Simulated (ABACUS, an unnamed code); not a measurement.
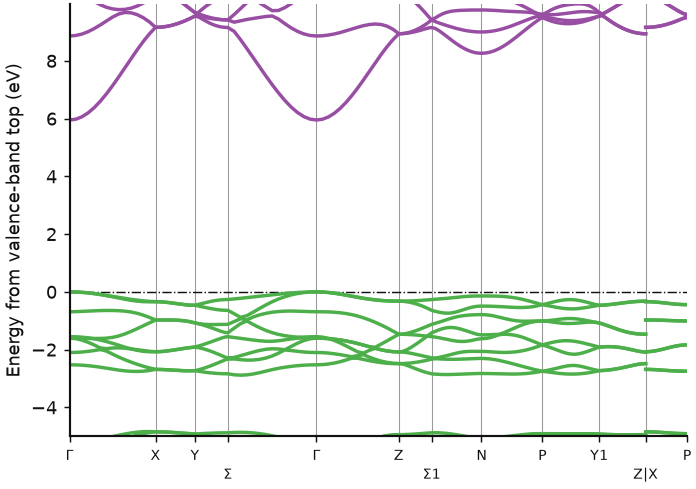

Band structure. Energies are counted from the top of the valence band.

### Which system does the plot belong to?
A. rocksalt GeSe, space group Fm-3m, 2 atoms in the primitive cell, volume scaled by a factor 1.25 (cubic a = 6.051 Å); PBE
B. fcc Cu, space group Fm-3m (No. 225), 1 atom in the primitive cell (cubic a = 3.615 Å); r2SCAN
C. SiO2, space group I-42d (No. 122), 6 atoms in the primitive cell (a = 4.955 Å, c = 7.311 Å (tetragonal axes)); PBE

C. The material is gapped. The gap along this path is 5.95 eV and direct: both edges lie at Γ. Two bands meet at the valence-band top at Γ: it is doubly degenerate (spin aside). The top valence band spans 0.5 eV and the lowest conduction band 3.6 eV. A body-centred tetragonal lattice: the path Γ–X–Y–Σ–Γ–Z–Σ1–N–P–Y1–Z|X–P runs through the special points of its Brillouin zone.

unnamed code; PBE, PseudoDojo stringent (PBE files), no spin polarisation, no spin-orbit coupling, 8×8×8 k mesh, 1252 eV cutoff, Fermi-Dirac smearing of 0.05 eV.

LDA, GGA and most meta-GGA functionals understate gaps. The cell is at 4 GPa in this functional. The usual form of SiO2 is α-quartz. In reduced coordinates of the cell that was run, X is (0, 0, 0.5), Y is (−0.23, 0.23, 0.5), Σ is (−0.365, 0.365, 0.365), Z is (0.5, 0.5, −0.5), Σ1 is (0.365, 0.635, −0.365), N is (0, 0.5, 0), P is (0.25, 0.25, 0.25) and Y1 is (0.5, 0.5, −0.23).

Run times: PBE band structure in the unnamed code (6 atoms), 73 s on 2 threads. Each time covers all that its run computed. The hosts were shared, and the unnamed code was a development build.
